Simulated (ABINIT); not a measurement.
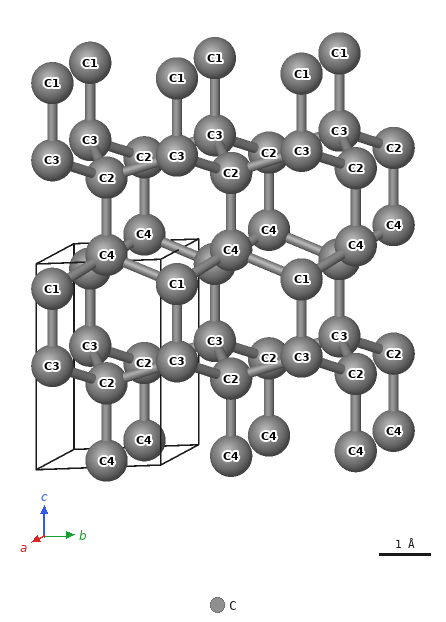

**Figure 1.** The structure (ball-and-stick view of the cell of the calculation, repeated 2 × 3 × 2, seen slightly off an axis; atoms are numbered from 1 in the order of the input). An atom can appear more than once, as a periodic image.

**G0W0 calculation, with input and output: C**

The run: G0W0 calculation of C (P6₃/mmc, 4 atoms in the cell). Method and program: Kohn-Sham DFT of a periodic cell, r2SCAN, unnamed-code PAW PBE default generated set, frozen core, G0W0 (ABINIT 10.8.3).

The structure derives from an entry of the Crystallography Open Database.

The input
```
# Datasets
ndtset 4

# Pseudopotentials
pp_dirpath "./"
pseudos "C.GGA_PBE-dft.xml"

# Structure
acell 4.7660782589 4.7660782589 7.7830260169
rprim
     1.0000000000     0.0000000000     0.0000000000
    -0.5000000000     0.8660254038     0.0000000000
     0.0000000000     0.0000000000     1.0000000000
ntypat 1
znucl 6
natom 4
typat 1 1 1 1
xred
            2/3            1/3   0.9375000000
            1/3            2/3   0.4375000000
            2/3            1/3   0.5625000000
            1/3            2/3   0.0625000000

# Plane-wave basis
ecut 380.959407 eV
pawecutdg 28.0
pawovlp -1

# k points
kptopt 1
ngkpt 7 7 4
nshiftk 1
shiftk 0.0 0.0 0.0
istwfk *1

# Exchange and correlation
ixc -497498
usekden 1
pawxcdev 0

# Bands and occupations
occopt 1

# SCF cycle
nstep 80
diemac 6.0

# Output
iomode 3
prteig 0
prtebands 0

# Dataset 1: ground state
nband1 8
tolvrs1 1.0e-10
prtden1 1
prtwf1 0
prtkden1 1

# Dataset 2: empty bands at fixed density
iscf2 -2
getden2 1
getkden2 1
nband2 46
nbdbuf2 4
tolwfr2 1.0e-12
nstep2 120
prtden2 0

# Dataset 3: screening
optdriver3 3
getwfk3 2
nband3 42
ecuteps3 2.5
ecutwfn3 14.0
inclvkb3 0
gwcalctyp3 2
nfreqim3 6
nfreqre3 10
freqremax3 30.0 eV

# Dataset 4: self-energy
optdriver4 4
getwfk4 2
nband4 42
ecuteps4 2.5
ecutsigx4 14.0
ecutwfn4 14.0
symsigma4 1
getscr4 3
gwcalctyp4 2
gw_qprange4 0
```

Launch command:
```bash
abinit run.abi > log 2>&1
```

What the program printed
```
.Version 10.8.3 of ABINIT
 DATASET    1 : space group P6_3/m m c (#194); Bravais hP (primitive hexag.)
================================================================================
 Values of the parameters that define the memory need for DATASET  1.
     intxc =       0    ionmov =       0      iscf =      17    lmnmax =      13
     lnmax =       5     mgfft =      30  mpssoang =       3    mqgrid =    3001
     natom =       4  nloc_mem =       2    nspden =       1   nspinor =       1
    nsppol =       1      nsym =      24    n1xccc =       1    ntypat =       1
    occopt =       1   xclevel =       2
       mpw =         390          nfft =        9720          nkpt =          24
 PAW method is used; the additional fine FFT grid is defined by:
   mgfftf=        40    nfftf =     23040
================================================================================
================================================================================

 DATASET    2 : space group P6_3/m m c (#194); Bravais hP (primitive hexag.)
================================================================================
 Values of the parameters that define the memory need for DATASET  2.
     intxc =       0    ionmov =       0      iscf =      -2    lmnmax =      13
     lnmax =       5     mgfft =      30  mpssoang =       3    mqgrid =    3001
     natom =       4  nloc_mem =       2    nspden =       1   nspinor =       1
    nsppol =       1      nsym =      24    n1xccc =       1    ntypat =       1
    occopt =       1   xclevel =       2
       mpw =         390          nfft =        9720          nkpt =          24
 PAW method is used; the additional fine FFT grid is defined by:
   mgfftf=        40    nfftf =     23040
================================================================================
================================================================================

 DATASET    3 : space group P6_3/m m c (#194); Bravais hP (primitive hexag.)
================================================================================
 Values of the parameters that define the memory need for DATASET  3.
     intxc =       0    ionmov =       0      iscf =      17    lmnmax =      13
     lnmax =       5     mgfft =      30  mpssoang =       3    mqgrid =    3001
     natom =       4  nloc_mem =       2    nspden =       1   nspinor =       1
    nsppol =       1      nsym =      24    n1xccc =       1    ntypat =       1
    occopt =       1   xclevel =       2
       mpw =         390          nfft =        9720          nkpt =          24
 PAW method is used; the additional fine FFT grid is defined by:
   mgfftf=        40    nfftf =     23040
================================================================================
================================================================================

 DATASET    4 : space group P6_3/m m c (#194); Bravais hP (primitive hexag.)
================================================================================
 Values of the parameters that define the memory need for DATASET  4.
     intxc =       0    ionmov =       0      iscf =      17    lmnmax =      13
     lnmax =       5     mgfft =      30  mpssoang =       3    mqgrid =    3001
     natom =       4  nloc_mem =       2    nspden =       1   nspinor =       1
    nsppol =       1      nsym =      24    n1xccc =       1    ntypat =       1
    occopt =       1   xclevel =       2
       mpw =         390          nfft =        9720          nkpt =          24
 PAW method is used; the additional fine FFT grid is defined by:
   mgfftf=        40    nfftf =     23040
================================================================================
================================================================================

--------------------------------------------------------------------------------
------------- Echo of variables that govern the present computation ------------
--------------------------------------------------------------------------------
 -outvars: echo values of preprocessed input variables --------
            acell      4.7660782589E+00  4.7660782589E+00  7.7830260169E+00 Bohr
              amu      1.20110000E+01
           diemac      6.00000000E+00
             ecut1     1.40000000E+01 Hartree
             ecut2     1.40000000E+01 Hartree
             ecut3     1.40000000E+01 Hartree
             ecut4     1.40000000E+01 Hartree
          ecuteps1     0.00000000E+00 Hartree
          ecuteps2     0.00000000E+00 Hartree
          ecuteps3     2.50000000E+00 Hartree
          ecuteps4     2.50000000E+00 Hartree
         ecutsigx1     0.00000000E+00 Hartree
         ecutsigx2     0.00000000E+00 Hartree
         ecutsigx3     0.00000000E+00 Hartree
         ecutsigx4     1.40000000E+01 Hartree
          ecutwfn1     0.00000000E+00 Hartree
          ecutwfn2     0.00000000E+00 Hartree
          ecutwfn3     1.40000000E+01 Hartree
          ecutwfn4     1.40000000E+01 Hartree
        freqremax1     0.00000000E+00 Hartree
        freqremax2     0.00000000E+00 Hartree
        freqremax3     1.10247967E+00 Hartree
        freqremax4     0.00000000E+00 Hartree
           getden1          0
           getden2          1
           getden3          0
           getden4          0
          getkden1          0
          getkden2          1
          getkden3          0
          getkden4          0
           getscr1          0
           getscr2          0
           getscr3          0
           getscr4          3
           getwfk1          0
           getwfk2          0
           getwfk3          2
           getwfk4          2
        gwcalctyp1          0
        gwcalctyp2          0
        gwcalctyp3          2
        gwcalctyp4          2
          inclvkb1          2
          inclvkb2          2
          inclvkb3          0
          inclvkb4          2
             iscf1         17
             iscf2         -2
             iscf3         17
             iscf4         17
              ixc     -497498
           jdtset        1    2    3    4
         kptrlatt        7    0    0      0    7    0      0    0    4
          kptrlen      3.11321041E+01
            natom           4
            nband1          8
            nband2         46
            nband3         42
            nband4         42
           nbdbuf1          0
           nbdbuf2          4
           nbdbuf3          0
           nbdbuf4          0
           ndtset           4
          nfreqim1         -1
          nfreqim2         -1
          nfreqim3          6
          nfreqim4         -1
          nfreqre1         -1
          nfreqre2         -1
          nfreqre3         10
          nfreqre4         -1
            ngfft          18      18      30
          ngfftdg          24      24      40
             nkpt          24
           npweps1          0
           npweps2          0
           npweps3         35
           npweps4         35
          npwsigx1          0
          npwsigx2          0
          npwsigx3          0
          npwsigx4        379
            nstep1         80
            nstep2        120
            nstep3         80
            nstep4         80
             nsym          24
           ntypat           1
        optdriver1          0
        optdriver2          0
        optdriver3          3
        optdriver4          4
        pawecutdg      2.80000000E+01 Hartree
          pawovlp     -1.0000000000E+00
         pawxcdev           0
           prtden1          1
           prtden2          0
           prtden3          1
           prtden4          1
        prtebands           0
           prteig           0
          prtkden           1
            prtwf1          0
            prtwf2          1
            prtwf3          1
            prtwf4          1
            rprim      1.0000000000E+00  0.0000000000E+00  0.0000000000E+00
                      -5.0000000000E-01  8.6602540380E-01  0.0000000000E+00
                       0.0000000000E+00  0.0000000000E+00  1.0000000000E+00
          spgroup         194
           tolvrs1     1.00000000E-10
           tolvrs2     0.00000000E+00
           tolvrs3     0.00000000E+00
           tolvrs4     0.00000000E+00
           tolwfr1     0.00000000E+00
           tolwfr2     1.00000000E-12
           tolwfr3     0.00000000E+00
           tolwfr4     0.00000000E+00
            typat      1  1  1  1
          usekden           1
           useylm           1
           xangst      1.2610499991E+00  7.2806755648E-01  3.8611874974E+00
                      -4.6668224808E-17  1.4561351130E+00  1.8018874988E+00
                       1.2610499991E+00  7.2806755648E-01  2.3167124984E+00
                      -4.6668224808E-17  1.4561351130E+00  2.5741249983E-01
            xcart      2.3830391295E+00  1.3758482829E+00  7.2965868908E+00
                      -8.8190163670E-17  2.7516965658E+00  3.4050738824E+00
                       2.3830391295E+00  1.3758482829E+00  4.3779521345E+00
                      -8.8190163670E-17  2.7516965658E+00  4.8643912606E-01
             xred      6.6666666667E-01  3.3333333333E-01  9.3750000000E-01
                       3.3333333333E-01  6.6666666667E-01  4.3750000000E-01
                       6.6666666667E-01  3.3333333333E-01  5.6250000000E-01
                       3.3333333333E-01  6.6666666667E-01  6.2500000000E-02
            znucl        6.00000

================================================================================

 chkinp: Checking input parameters for consistency, jdtset=   1.

 chkinp: Checking input parameters for consistency, jdtset=   2.

 chkinp: Checking input parameters for consistency, jdtset=   3.

 chkint_prt: ERROR -
 Context: the value of the variable ixc is -497498.
  The value of the input variable optdriver is 3, while it must be
  different from one of the following: 3 4 99 5 10
  Action: you should change the input variables optdriver or ixc.

 chkinp: Checking input parameters for consistency, jdtset=   4.

 chkint_prt: ERROR -
 Context: the value of the variable ixc is -497498.
  The value of the input variable optdriver is 4, while it must be
  different from one of the following: 3 4 99 5 10
  Action: you should change the input variables optdriver or ixc.

--- !ERROR
message: |
    Checking consistency of input data against itself gave 2 inconsistencies.
    The details of the problems can be FOUND ABOVE (or in output or log file), in an earlier WARNING.
    In parallel, the details might not even be printed there. Then, try running in sequential to see the details.
    Also, try to run abinit in sequential in dry-run mode with e.g., `abinit INPUT -d` to detect problems in the INPUT.
...
```

Outcome

| quantity | value |
| --- | --- |
| outcome | refused by the program |
| space group (tolerance 0.01 Å) | P6₃/mmc (194) |
| hardware | 1 thread of Arm Neoverse N1, 24 GiB of memory available, shared host |

Diagnosis

The program refused the input: “Context: the value of the variable ixc is -497498. The value of the input variable optdriver is 3, while it must be different from one of the following: 3 4 99 5 10 Action: you should change the input variables optdriver or ixc.”

The ABINIT run behind this (4 atoms in its input) lasted 0.52 s of wall time on one thread of Arm Neoverse N1. The machine was shared with other jobs, which can slow a run.
